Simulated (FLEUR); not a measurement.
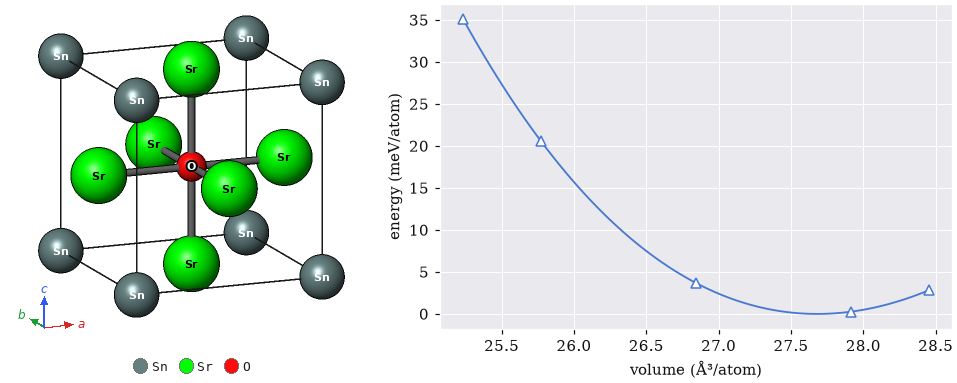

Plotted: energy against volume for Sr₃SnO, space group Pm-3m (No. 221). The conventional cell is drawn beside the plot.

Structure:
```yaml
crystal:
  lattice:
    - [5.12000, 0.00000, 0.00000]
    - [0.00000, 5.12000, 0.00000]
    - [0.00000, 0.00000, 5.12000]
  atoms:
    - { symbol: Sn, position: [0.00000, 0.00000, 0.00000] }
    - { symbol: Sr, position: [0.50000, 0.50000, 0.00000] }
    - { symbol: Sr, position: [0.50000, 0.00000, 0.50000] }
    - { symbol: Sr, position: [0.00000, 0.50000, 0.50000] }
    - { symbol: O, position: [0.50000, 0.50000, 0.50000] }
```

Method: all-electron LAPW DFT, no spin polarisation; energies at scaled volumes of the given cell, shape and fractions fixed, counted from the fit's minimum, third-order Birch-Murnaghan fit (FLEUR MaX-R8.1 (later development tree)). Level: PBE.

- k mesh: 5×5×5
- occupations: Fermi–Dirac
- smearing width: 0.05 eV
- potentials: all electron
- program settings: basis FLAPW, kmax 4.5 1/bohr

This calculation gives: equilibrium volume 27.68 Å³/atom and bulk modulus 44.1 GPa.

Now the level changes from PBE to PZ. What happens?

The equilibrium volume falls from 27.68 to 25.36 Å³/atom (−8.4 %) and the bulk modulus rises from 44.1 to 54.2 GPa (+23 %). As usual, the local density approximation binds more tightly than this gradient-corrected functional.

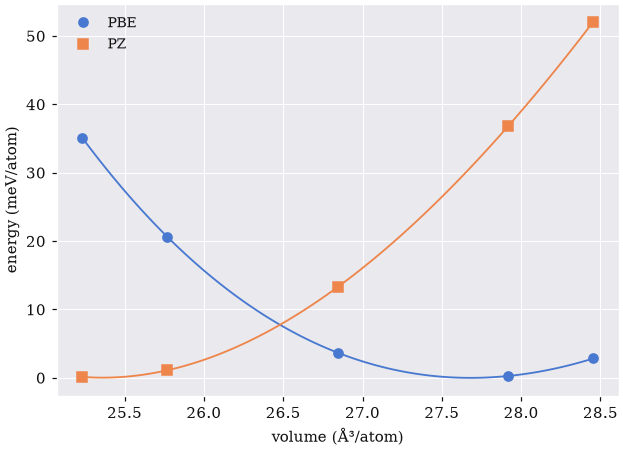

The two results together.

V0 and the bulk modulus come from third-order Birch–Murnaghan fits.
